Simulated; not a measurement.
# Geometry relaxation of Zr₇PO₁₆ (part 1 of 3)

The run: geometry relaxation of Zr₇PO₁₆ (defect cell, 24 atoms in the cell). Method and program: DFT PBE, scalar-relativistic, plane waves, PAW, spin-polarised.

The structure derives from a Materials Project entry. It belongs to a series of runs on one base structure; here: P_Zr, charge +0, atoms relaxed at the host's cell. Figures and captions count atoms from 1; the log counts them from 0 in places.

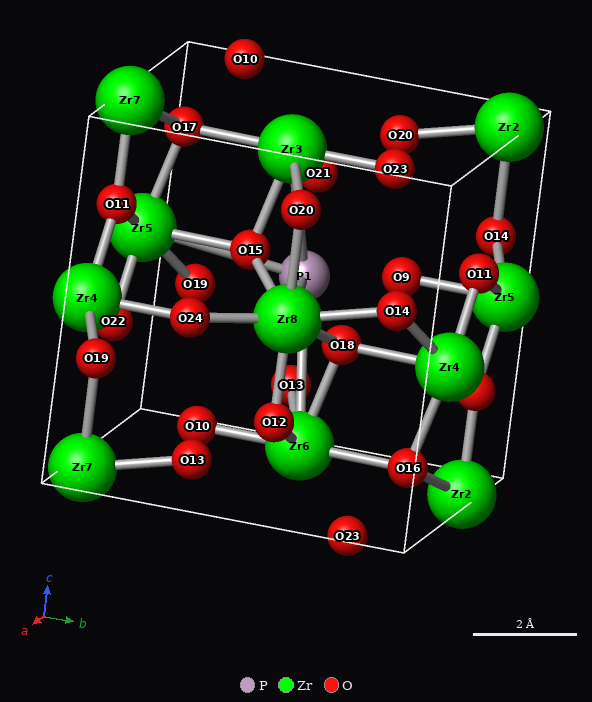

Figure 1. The structure as given in the input (ball-and-stick view of the cell of the calculation, seen slightly off an axis; atoms are numbered from 1 in the order of the input).

**The input**
```yaml
crystal:
  lattice:
    - [-4.2974407752, 0.0, -5.2917550981]
    - [5.189566491, 5.2420801573, -0.0119863926]
    - [5.189566491, -5.2420801573, -0.0119863926]
  atoms:
    - { symbol: P, position: [0.2100338411, 0.4452362342, 0.4890297921], spin: 0.125 }
    - { symbol: Zr, position: [0.2100338411, 0.9452362342, 0.9890297921] }
    - { symbol: Zr, position: [0.7100338411, 0.4890297921, 0.9452362342] }
    - { symbol: Zr, position: [0.7100338411, 0.9890297921, 0.4452362342] }
    - { symbol: Zr, position: [0.2899661589, 0.0109702079, 0.5547637658] }
    - { symbol: Zr, position: [0.2899661589, 0.5109702079, 0.0547637658] }
    - { symbol: Zr, position: [0.7899661589, 0.0547637658, 0.0109702079] }
    - { symbol: Zr, position: [0.7899661589, 0.5547637658, 0.5109702079] }
    - { symbol: O, position: [0.1499981709, 0.6943158901, 0.5206663143], spin: 0.125 }
    - { symbol: O, position: [0.1499981709, 0.1943158901, 0.0206663143] }
    - { symbol: O, position: [0.6499981709, 0.0206663143, 0.6943158901] }
    - { symbol: O, position: [0.6499981709, 0.5206663143, 0.1943158901] }
    - { symbol: O, position: [0.9755306549, 0.3906502651, 0.1338962517], spin: 0.125 }
    - { symbol: O, position: [0.9755306549, 0.8906502651, 0.6338962517] }
    - { symbol: O, position: [0.5244693451, 0.3661037483, 0.6093497349], spin: 0.125 }
    - { symbol: O, position: [0.5244693451, 0.8661037483, 0.1093497349] }
    - { symbol: O, position: [0.4755306549, 0.1338962517, 0.8906502651] }
    - { symbol: O, position: [0.4755306549, 0.6338962517, 0.3906502651], spin: 0.125 }
    - { symbol: O, position: [0.0244693451, 0.1093497349, 0.3661037483], spin: 0.125 }
    - { symbol: O, position: [0.0244693451, 0.6093497349, 0.8661037483] }
    - { symbol: O, position: [0.3500018291, 0.4793336857, 0.8056841099], spin: 0.125 }
    - { symbol: O, position: [0.3500018291, 0.9793336857, 0.3056841099] }
    - { symbol: O, position: [0.8500018291, 0.8056841099, 0.9793336857] }
    - { symbol: O, position: [0.8500018291, 0.3056841099, 0.4793336857], spin: 0.125 }
  host:
    lattice:
      - [5.189566491, 0.0, -0.0119863926]
      - [0.0, 5.2420801573, 0.0]
      - [-0.8921257158, 0.0, 5.3037414908]
    atoms:
      - { symbol: Zr, position: [0.7242321852, 0.9562064421, 0.7899661589] }
      - { symbol: Zr, position: [0.7242321852, 0.5437935579, 0.2899661589] }
      - { symbol: Zr, position: [0.2757678148, 0.4562064421, 0.7100338411] }
      - { symbol: Zr, position: [0.2757678148, 0.0437935579, 0.2100338411] }
      - { symbol: O, position: [0.0649840334, 0.1736495758, 0.8500018291] }
      - { symbol: O, position: [0.0649840334, 0.3263504242, 0.3500018291] }
      - { symbol: O, position: [0.5490158619, 0.2567540134, 0.0244693451] }
      - { symbol: O, position: [0.4509841381, 0.7567540134, 0.4755306549] }
      - { symbol: O, position: [0.5490158619, 0.2432459866, 0.5244693451] }
      - { symbol: O, position: [0.4509841381, 0.7432459866, 0.9755306549] }
      - { symbol: O, position: [0.9350159666, 0.6736495758, 0.6499981709] }
      - { symbol: O, position: [0.9350159666, 0.8263504242, 0.1499981709] }
basis:
  ecutwfc: 420
  xc_grid: 2
kpoints:
  mp_grid: { grid: [2, 2, 2], shift: [0.5, 0.5, 0.5] }
hamiltonian:
  xc: pbe
scf:
  occupations: { method: gaussian, width: 0.02 }
  lower_state_search: "off"
output:
  forces: true
  stress: false
  eigenvalues: true
  populations: true
  charged_corrections:
    defect_position: [0.21003384, 0.44523623, 0.48902979]
    epsilon: [[24.6542, 0.0, 1.482], [0.0, 22.8671, 0.0], [1.482, 0.0, 18.4936]]
  write_density: true
  write_potential: true
  elf: true
  volumetric_format: npy
magnetization:
  spin_polarized: true
relax:
  adjacent_minimum: "off"
  f_tol: 0.03
  max_steps: 40
```

Command:
```bash
dft run input.yaml --threads 8 --pin off --max-ram 16384MiB --backend cpu --events-out ev --progress --plain --runs-dir out
```

**What the program printed**
```
Engine: dft, aarch64-unknown-linux-gnu
Pseudopotentials: kind: paw
Pseudopotential: P, paw, valence charge 5, recommended cutoff 420 eV (normal), P.paw
Pseudopotential: Zr, paw, valence charge 12, recommended cutoff 420 eV (normal), Zr.paw
Pseudopotential: O, paw, valence charge 6, recommended cutoff 420 eV (normal), O.paw
Functional definition: PBE
  parameter kappa = 0.804
  parameter beta = 0.06672455060314922
  exchange = pbe_x(kappa = kappa, mu = beta*pi^2/3)
  correlation = pbe_c(beta = beta)
Crystal: 24 atoms, lattice volume = 288.455 Å³
Basis set: ecut = 420 eV, 5661 PW (Γ), exchange–correlation on 96×100×100 points (8 copies of the dense FFT grid, shifted against one another)
Bands: 117, of which v1, the nominal top of the filled ones, is band 93 counted from 1 (92 counted from 0)
Symmetry: 1 space group operations
Space group: P1 (ITA 1), of the structure as read, at distance tolerance 6.6e-5 Å
Magnetic group: BNS 1.1 (UNI 1), of the structure as read, at distance tolerance 6.6e-5 Å
k-points: 4 of 8 (time reversal used)
Non-local potential: P, projectors of the file, l = 0: 2, l = 1: 2, l = 2: 2
Non-local potential: Zr, projectors of the file, l = 0: 3, l = 1: 2, l = 2: 2, l = 3: 2
Non-local potential: O, projectors of the file, l = 0: 2, l = 1: 2, l = 2: 1
PAW form: soft (Blöchl's): semilocal exchange-correlation on the pseudo side does not see the compensation charge
PAW one-centre angular grid: P, 110 points (default); XC on 64 Gauss nodes
PAW one-centre angular grid: Zr, 590 points (default); XC on 64 Gauss nodes
PAW one-centre angular grid: O, 110 points (default); XC on 64 Gauss nodes
Initial density: superposition of atomic densities (chi_scale 0.1, normalization cell, long waves kept (reshape's long-wave potential 0.13 eV rms))
Starting moments: Σ|m| = 1 μB on 8 of 24 sites
Initial wavefunctions: pseudopotential atomic-orbital guess
Functional: x = pbe(κ = 0.804, μ = 0.2195149727645171), c = pbe(β = 0.06672455060314922)
SCF iter   1: F=—  HF=-39160.448066 eV  |F-HF|=—  |Δ(HF+E_count)|=         —  Δρ=3.47e-2 (↑3.30e-2 ↓3.47e-2)  dr2=2.72e1  dr2_m=4.21e-2  M=0.777 μB ∫|m|=0.812 μB  β_m=0.30  ethr=3.10e-3  ⟨swp⟩=4.0  Hψ=3352  notcnv=0  defer=50
preconditioner: auto → Kerker (q_TF=auto, 2.534 Å⁻¹)  [metal: Δε(μ)=0.009 eV  Ē_g=11.008 eV  σ=0.020 eV  W_gap=0.25  n_scr=74 (ndim 8)  ℏωp=24.8 eV  f_vac=0.000  D(μ)=17.21/eV (n_scr^D=170)]
spin=Collinear: Kerker preconditioning applied to the charge; magnetization (m = ρ↑ − ρ↓) channel mixes plain (no charge-response kernel on spin).
SCF iter   2: F=—  HF=-39157.856381 eV  |F-HF|=—  |Δ(HF+E_count)|=    2.59e0  Δρ=2.57e-2 (↑2.34e-2 ↓2.57e-2)  dr2=1.57e1  dr2_m=3.25e-2  M=0.999 μB ∫|m|=1.024 μB  β_m=0.30  ethr=3.10e-3  ⟨swp⟩=2.0  Hψ=1131  notcnv=0  defer=146
preconditioner: auto → Resta (q_TF=auto, 2.534 Å⁻¹)  ε∞=6.1  [insulator: Δε(μ)=0.080 eV  Ē_g=10.984 eV  σ=0.020 eV  W_gap=1.00  n_scr=74 (ndim 8)  ℏωp=24.8 eV  f_vac=0.000  D(μ)=0.27/eV (n_scr^D=0)  ε∞_Penn≈6.1]
spin=Collinear: Resta preconditioning applied to the charge; magnetization (m = ρ↑ − ρ↓) channel mixes plain (no charge-response kernel on spin).
SCF iter   3: F=—  HF=-39154.689017 eV  |F-HF|=—  |Δ(HF+E_count)|=    3.17e0  Δρ=1.14e-2 (↑1.01e-2 ↓1.14e-2)  dr2=1.75e0  dr2_m=2.14e-2  M=1.000 μB ∫|m|=1.036 μB  β_m=0.30  ethr=3.10e-3  ⟨swp⟩=4.1  Hψ=1698  notcnv=0  defer=144
SCF iter   4: F=—  HF=-39154.376646 eV  |F-HF|=—  |Δ(HF+E_count)|=   3.12e-1  Δρ=5.63e-3 (↑5.25e-3 ↓5.63e-3)  dr2=3.61e-1  dr2_m=1.33e-2  M=1.000 μB ∫|m|=1.034 μB  β_m=0.30  ethr=9.44e-4  ⟨swp⟩=5.2  Hψ=1590  notcnv=0  defer=140
SCF iter   5: F=—  HF=-39154.345081 eV  |F-HF|=—  |Δ(HF+E_count)|=   3.16e-2  Δρ=3.35e-3 (↑3.35e-3 ↓3.18e-3)  dr2=1.21e-1  dr2_m=7.57e-3  M=1.000 μB ∫|m|=1.038 μB  β_m=0.30  ethr=1.95e-4  ⟨swp⟩=3.0  Hψ=1414  notcnv=0  defer=140
SCF iter   6: F=—  HF=-39154.357661 eV  |F-HF|=—  |Δ(HF+E_count)|=   1.26e-2  Δρ=2.13e-3 (↑2.13e-3 ↓1.36e-3)  dr2=1.05e-2  dr2_m=4.34e-3  M=1.000 μB ∫|m|=1.041 μB  β_m=0.30  ethr=6.53e-5  ⟨swp⟩=4.0  Hψ=1344  notcnv=0  defer=140
SCF iter   7: F=—  HF=-39154.362266 eV  |F-HF|=—  |Δ(HF+E_count)|=   4.60e-3  Δρ=1.39e-3 (↑1.39e-3 ↓1.02e-3)  dr2=4.01e-3  dr2_m=2.50e-3  M=1.000 μB ∫|m|=1.043 μB  β_m=0.30  ethr=5.69e-6  ⟨swp⟩=2.0  Hψ=1395  notcnv=0  defer=140
Mixer restart at iter 7: flushing history
spin-set hold released at iteration 7 (site moments contracting): the magnetisation degrees of freedom join the quasi-Newton model from the next iteration; the mixer history was flushed
SCF iter   8: F=—  HF=-39154.363785 eV  |F-HF|=—  |Δ(HF+E_count)|=   1.52e-3  Δρ=1.04e-3 (↑1.04e-3 ↓7.82e-4)  dr2=2.45e-3  dr2_m=1.44e-3  M=1.000 μB ∫|m|=1.045 μB  β_m=0.65  ethr=2.17e-6  ⟨swp⟩=2.0  Hψ=852  notcnv=0  defer=140
SCF iter   9: F=—  HF=-39154.366992 eV  |F-HF|=—  |Δ(HF+E_count)|=   3.21e-3  Δρ=1.56e-4 (↑1.12e-4 ↓1.56e-4)  dr2=1.93e-4  dr2_m=1.86e-5  M=1.000 μB ∫|m|=1.053 μB  β_m=0.82  ethr=1.32e-6  ⟨swp⟩=2.0  Hψ=1431  notcnv=0  defer=140
SCF iter  10: F=—  HF=-39154.367203 eV  |F-HF|=—  |Δ(HF+E_count)|=   2.11e-4  Δρ=1.15e-4 (↑1.14e-4 ↓1.15e-4)  dr2=1.44e-4  dr2_m=9.07e-7  M=1.000 μB ∫|m|=1.054 μB  β_m=0.73  ethr=1.04e-7  ⟨swp⟩=2.5  Hψ=1316  notcnv=0  defer=140
iter 11 did not close the SCF: its close was put off for a magnetic moment that had not settled (scf_convergence_deferred on its scf_iter line)
SCF iter  11: F=-39154.367205 eV  HF=-39154.367209 eV  |F-HF|=4.23e-6  |Δ(HF+E_count)|=   6.30e-6  Δρ=3.99e-5 (↑3.31e-5 ↓3.99e-5)  dr2=1.78e-5  dr2_m=5.70e-7  M=1.000 μB ∫|m|=1.054 μB  β_m=0.79  ethr=1.22e-8  ⟨swp⟩=20.0  Hψ=9263  notcnv=0
iter 12 did not close the SCF: its close was put off for a magnetic moment that had not settled (scf_convergence_deferred on its scf_iter line)
SCF iter  12: F=-39154.367212 eV  HF=-39154.367214 eV  |F-HF|=2.13e-6  |Δ(HF+E_count)|=   4.99e-6  Δρ=2.18e-5 (↑2.00e-5 ↓2.18e-5)  dr2=4.36e-6  dr2_m=1.37e-7  M=1.000 μB ∫|m|=1.054 μB  β_m=0.73  ethr=9.64e-9  ⟨swp⟩=9.0  Hψ=6770  notcnv=0
SCF iter  13: F=-39154.367214 eV  HF=-39154.367214 eV  |F-HF|=2.15e-7  |Δ(HF+E_count)|=   2.85e-7  Δρ=8.57e-6 (↑8.57e-6 ↓7.65e-6)  dr2=6.38e-7  dr2_m=3.54e-8  M=1.000 μB ∫|m|=1.054 μB  ethr=2.36e-9  ⟨swp⟩=8.0  Hψ=6516  notcnv=0
SCF 1 converged in 13 iterations: F = -39154.367214 eV  dr2 = 6.38e-7
  greatest PAW one-centre occupation: 0.995 electrons in one spin orbital (limit 2), on the Zr atom at site 7 (counted from 0), in its partial waves of l = 0
relax step   1: F+E_penalty+E_count = -39154.36721422 eV  Δ(F+E_penalty+E_count) = +0.000e0 eV  max|allowed force component| = 1.928e0 eV/Å  Δτ_max = 0.0000 Å  (13 SCF iters, dr2 threshold 2.25e-5 eV, accepted)
Initial density: handed on by an earlier stage of this run
Starting moments: Σ|m| = 1 μB on 8 of 24 sites; this step starts from the density that it was given
Initial wavefunctions: those handed on with the density
iter 1 solved again at ethr=6.07e-5 eV; its pass at ethr=3.10e-3 eV (dr2=1.12e-1 eV) is discarded
SCF iter   1: F=—  HF=-39154.821854 eV  |F-HF|=—  |Δ(HF+E_count)|=         —  Δρ=5.19e-3 (↑3.68e-3 ↓5.19e-3)  dr2=1.12e-1  dr2_m=6.35e-3  M=1.000 μB ∫|m|=1.054 μB  β_m=0.30  ethr=6.07e-5  ⟨swp⟩=2.0  Hψ=2912  notcnv=0  defer=139
preconditioner: auto → Resta (q_TF=auto, 2.534 Å⁻¹)  ε∞=4.2  [insulator: Δε(μ)=0.269 eV  Ē_g=16.059 eV  σ=0.020 eV  W_gap=1.00  n_scr=74 (ndim 8)  ℏωp=28.6 eV  f_vac=0.031  D(μ)=0.00/eV (n_scr^D=0)  ε∞_Penn≈4.2]
spin=Collinear: Resta preconditioning applied to the charge; magnetization (m = ρ↑ − ρ↓) channel mixes plain (no charge-response kernel on spin).
SCF iter   2: F=—  HF=-39154.812916 eV  |F-HF|=—  |Δ(HF+E_count)|=   8.94e-3  Δρ=3.46e-3 (↑2.52e-3 ↓3.46e-3)  dr2=4.01e-2  dr2_m=3.24e-3  M=1.000 μB ∫|m|=1.052 μB  β_m=0.50  ethr=6.07e-5  ⟨swp⟩=2.0  Hψ=972  notcnv=0  defer=139
SCF iter   3: F=—  HF=-39154.812808 eV  |F-HF|=—  |Δ(HF+E_count)|=   1.08e-4  Δρ=1.24e-3 (↑8.29e-4 ↓1.24e-3)  dr2=7.26e-3  dr2_m=4.32e-4  M=1.000 μB ∫|m|=1.049 μB  β_m=0.52  ethr=2.17e-5  ⟨swp⟩=3.2  Hψ=1272  notcnv=0  defer=139
SCF iter   4: F=—  HF=-39154.812851 eV  |F-HF|=—  |Δ(HF+E_count)|=   4.36e-5  Δρ=2.51e-4 (↑2.51e-4 ↓2.43e-4)  dr2=5.24e-4  dr2_m=2.45e-5  M=1.000 μB ∫|m|=1.048 μB  β_m=0.63  ethr=3.92e-6  ⟨swp⟩=2.0  Hψ=1357  notcnv=0  defer=139
SCF iter   5: F=—  HF=-39154.812959 eV  |F-HF|=—  |Δ(HF+E_count)|=   1.08e-4  Δρ=1.62e-4 (↑1.45e-4 ↓1.62e-4)  dr2=2.12e-4  dr2_m=5.26e-6  M=1.000 μB ∫|m|=1.047 μB  β_m=0.58  ethr=2.83e-7  ⟨swp⟩=2.5  Hψ=1317  notcnv=0  defer=139
iter 6 did not close the SCF: its close was put off for a magnetic moment that had not settled (scf_convergence_deferred on its scf_iter line)
SCF iter   6: F=-39154.812953 eV  HF=-39154.812948 eV  |F-HF|=5.35e-6  |Δ(HF+E_count)|=   1.12e-5  Δρ=4.80e-5 (↑4.54e-5 ↓4.80e-5)  dr2=1.31e-5  dr2_m=7.53e-7  M=1.000 μB ∫|m|=1.046 μB  β_m=0.72  ethr=5.41e-8  ⟨swp⟩=17.9  Hψ=8643  notcnv=0
SCF iter   7: F=-39154.812954 eV  HF=-39154.812957 eV  |F-HF|=3.17e-6  |Δ(HF+E_count)|=   9.19e-6  Δρ=2.56e-5 (↑2.06e-5 ↓2.56e-5)  dr2=5.40e-6  dr2_m=6.51e-8  M=1.000 μB ∫|m|=1.046 μB  ethr=7.10e-9  ⟨swp⟩=8.1  Hψ=6790  notcnv=0
SCF 2 converged in 7 iterations: F = -39154.812954 eV  dr2 = 5.40e-6
[... from here on the iterations of each SCF are left out, up to the last one ...]
relax step   2: F+E_penalty+E_count = -39154.81295373 eV  Δ(F+E_penalty+E_count) = -4.457e-1 eV  max|allowed force component| = 2.260e0 eV/Å  Δτ_max = 0.0856 Å  (7 SCF iters, dr2 threshold 1.00e-4 eV, accepted)
preconditioner: auto → Resta (q_TF=auto, 2.534 Å⁻¹)  ε∞=4.1  [insulator: Δε(μ)=0.401 eV  Ē_g=16.153 eV  σ=0.020 eV  W_gap=1.00  n_scr=74 (ndim 8)  ℏωp=28.6 eV  f_vac=0.031  D(μ)=0.00/eV (n_scr^D=0)  ε∞_Penn≈4.1]
spin=Collinear: Resta preconditioning applied to the charge; magnetization (m = ρ↑ − ρ↓) channel mixes plain (no charge-response kernel on spin).
SCF 3 converged in 7 iterations: F = -39155.779732 eV  dr2 = 3.71e-5
relax step   3: F+E_penalty+E_count = -39155.77973234 eV  Δ(F+E_penalty+E_count) = -9.668e-1 eV  max|allowed force component| = 2.179e0 eV/Å  Δτ_max = 0.1975 Å  (7 SCF iters, dr2 threshold 1.00e-4 eV, accepted)
preconditioner: auto → Resta (q_TF=auto, 2.534 Å⁻¹)  ε∞=4.1  [insulator: Δε(μ)=0.703 eV  Ē_g=16.256 eV  σ=0.020 eV  W_gap=1.00  n_scr=74 (ndim 8)  ℏωp=28.6 eV  f_vac=0.033  D(μ)=0.00/eV (n_scr^D=0)  ε∞_Penn≈4.1]
spin=Collinear: Resta preconditioning applied to the charge; magnetization (m = ρ↑ − ρ↓) channel mixes plain (no charge-response kernel on spin).
SCF 4 converged in 7 iterations: F = -39156.490452 eV  dr2 = 3.25e-5
relax step   4: F+E_penalty+E_count = -39156.49045233 eV  Δ(F+E_penalty+E_count) = -7.107e-1 eV  max|allowed force component| = 1.654e0 eV/Å  Δτ_max = 0.1938 Å  (7 SCF iters, dr2 threshold 1.00e-4 eV, accepted)
preconditioner: auto → Resta (q_TF=auto, 2.534 Å⁻¹)  ε∞=4.1  [insulator: Δε(μ)=0.992 eV  Ē_g=16.322 eV  σ=0.020 eV  W_gap=1.00  n_scr=74 (ndim 8)  ℏωp=28.6 eV  f_vac=0.035  D(μ)=0.00/eV (n_scr^D=0)  ε∞_Penn≈4.1]
spin=Collinear: Resta preconditioning applied to the charge; magnetization (m = ρ↑ − ρ↓) channel mixes plain (no charge-response kernel on spin).
SCF 5 converged in 7 iterations: F = -39157.335873 eV  dr2 = 8.13e-6
relax step   5: F+E_penalty+E_count = -39157.33587333 eV  Δ(F+E_penalty+E_count) = -8.454e-1 eV  max|allowed force component| = 9.952e-1 eV/Å  Δτ_max = 0.2000 Å  (7 SCF iters, dr2 threshold 1.00e-4 eV, accepted)
preconditioner: auto → Resta (q_TF=auto, 2.534 Å⁻¹)  ε∞=4.0  [insulator: Δε(μ)=1.311 eV  Ē_g=16.420 eV  σ=0.020 eV  W_gap=1.00  n_scr=74 (ndim 8)  ℏωp=28.6 eV  f_vac=0.035  D(μ)=0.00/eV (n_scr^D=0)  ε∞_Penn≈4.0]
spin=Collinear: Resta preconditioning applied to the charge; magnetization (m = ρ↑ − ρ↓) channel mixes plain (no charge-response kernel on spin).
SCF 6 converged in 7 iterations: F = -39157.482332 eV  dr2 = 9.00e-6
relax step   6: F+E_penalty+E_count = -39157.48233223 eV  Δ(F+E_penalty+E_count) = -1.465e-1 eV  max|allowed force component| = 1.265e0 eV/Å  Δτ_max = 0.2000 Å  (7 SCF iters, dr2 threshold 1.00e-4 eV, accepted)
preconditioner: auto → Resta (q_TF=auto, 2.534 Å⁻¹)  ε∞=4.0  [insulator: Δε(μ)=1.196 eV  Ē_g=16.392 eV  σ=0.020 eV  W_gap=1.00  n_scr=74 (ndim 8)  ℏωp=28.6 eV  f_vac=0.034  D(μ)=0.00/eV (n_scr^D=0)  ε∞_Penn≈4.0]
spin=Collinear: Resta preconditioning applied to the charge; magnetization (m = ρ↑ − ρ↓) channel mixes plain (no charge-response kernel on spin).
SCF 7 converged in 6 iterations: F = -39157.574199 eV  dr2 = 1.35e-5
relax step   7: F+E_penalty+E_count = -39157.57419870 eV  Δ(F+E_penalty+E_count) = -9.187e-2 eV  max|allowed force component| = 1.761e-1 eV/Å  Δτ_max = 0.0864 Å  (6 SCF iters, dr2 threshold 1.00e-4 eV, accepted)
preconditioner: auto → Resta (q_TF=auto, 2.534 Å⁻¹)  ε∞=4.0  [insulator: Δε(μ)=1.226 eV  Ē_g=16.387 eV  σ=0.020 eV  W_gap=1.00  n_scr=74 (ndim 8)  ℏωp=28.6 eV  f_vac=0.034  D(μ)=0.00/eV (n_scr^D=0)  ε∞_Penn≈4.0]
spin=Collinear: Resta preconditioning applied to the charge; magnetization (m = ρ↑ − ρ↓) channel mixes plain (no charge-response kernel on spin).
SCF 8 converged in 6 iterations: F = -39157.579166 eV  dr2 = 6.37e-7
relax step   8: F+E_penalty+E_count = -39157.57916611 eV  Δ(F+E_penalty+E_count) = -4.967e-3 eV  max|allowed force component| = 5.822e-2 eV/Å  Δτ_max = 0.0244 Å  (6 SCF iters, dr2 threshold 1.94e-6 eV, accepted)
SCF iter   1: F=—  HF=-39157.579976 eV  |F-HF|=—  |Δ(HF+E_count)|=         —  Δρ=2.45e-4 (↑2.24e-4 ↓2.45e-4)  dr2=4.76e-4  dr2_m=9.14e-6  M=1.000 μB ∫|m|=1.038 μB  β_m=0.30  ethr=1.94e-6  ⟨swp⟩=2.0  Hψ=1699  notcnv=0  defer=157
preconditioner: auto → Resta (q_TF=auto, 2.534 Å⁻¹)  ε∞=4.0  [insulator: Δε(μ)=1.233 eV  Ē_g=16.386 eV  σ=0.020 eV  W_gap=1.00  n_scr=74 (ndim 8)  ℏωp=28.6 eV  f_vac=0.034  D(μ)=0.00/eV (n_scr^D=0)  ε∞_Penn≈4.0]
spin=Collinear: Resta preconditioning applied to the charge; magnetization (m = ρ↑ − ρ↓) channel mixes plain (no charge-response kernel on spin).
SCF iter   2: F=—  HF=-39157.579920 eV  |F-HF|=—  |Δ(HF+E_count)|=   5.61e-5  Δρ=1.69e-4 (↑1.55e-4 ↓1.69e-4)  dr2=2.08e-4  dr2_m=4.98e-6  M=1.000 μB ∫|m|=1.038 μB  β_m=0.58  ethr=2.57e-7  ⟨swp⟩=1.0  Hψ=1080  notcnv=0  defer=157
SCF iter   3: F=—  HF=-39157.579888 eV  |F-HF|=—  |Δ(HF+E_count)|=   3.24e-5  Δρ=5.25e-5 (↑4.92e-5 ↓5.25e-5)  dr2=2.08e-5  dr2_m=2.75e-7  M=1.000 μB ∫|m|=1.038 μB  β_m=0.55  ethr=1.12e-7  ⟨swp⟩=2.0  Hψ=1291  notcnv=0  defer=157
SCF iter   4: F=—  HF=-39157.579856 eV  |F-HF|=—  |Δ(HF+E_count)|=   3.16e-5  Δρ=1.56e-5 (↑1.56e-5 ↓1.49e-5)  dr2=2.02e-6  dr2_m=3.63e-8  M=1.000 μB ∫|m|=1.038 μB  β_m=0.66  ethr=1.12e-8  ⟨swp⟩=2.0  Hψ=1215  notcnv=0  defer=157
SCF iter   5: F=—  HF=-39157.579856 eV  |F-HF|=—  |Δ(HF+E_count)|=   2.77e-7  Δρ=5.78e-6 (↑5.50e-6 ↓5.78e-6)  dr2=3.23e-7  dr2_m=2.45e-9  M=1.000 μB ∫|m|=1.038 μB  β_m=0.66  ethr=1.09e-9  ⟨swp⟩=2.0  Hψ=1197  notcnv=0  defer=157
SCF iter   6: F=-39157.579856 eV  HF=-39157.579856 eV  |F-HF|=1.56e-8  |Δ(HF+E_count)|=   2.84e-8  Δρ=2.56e-6 (↑2.56e-6 ↓2.55e-6)  dr2=6.39e-8  dr2_m=4.00e-10  M=1.000 μB ∫|m|=1.038 μB  ethr=5.41e-11  ⟨swp⟩=14.1  Hψ=6651  notcnv=0
SCF 9 converged in 6 iterations: F = -39157.579856 eV  dr2 = 6.39e-8
relax step   9: F+E_penalty+E_count = -39157.57985626 eV  Δ(F+E_penalty+E_count) = -6.902e-4 eV  max|allowed force component| = 8.834e-3 eV/Å  Δτ_max = 0.0054 Å  (6 SCF iters, accepted)
```

The PBE relaxation behind this (24 atoms in its input) took 96 s (wall time) on 8 threads of Arm Neoverse V1, with a peak memory of 1.5 GiB. The machine was shared, so the time is rough. The program was a development build.
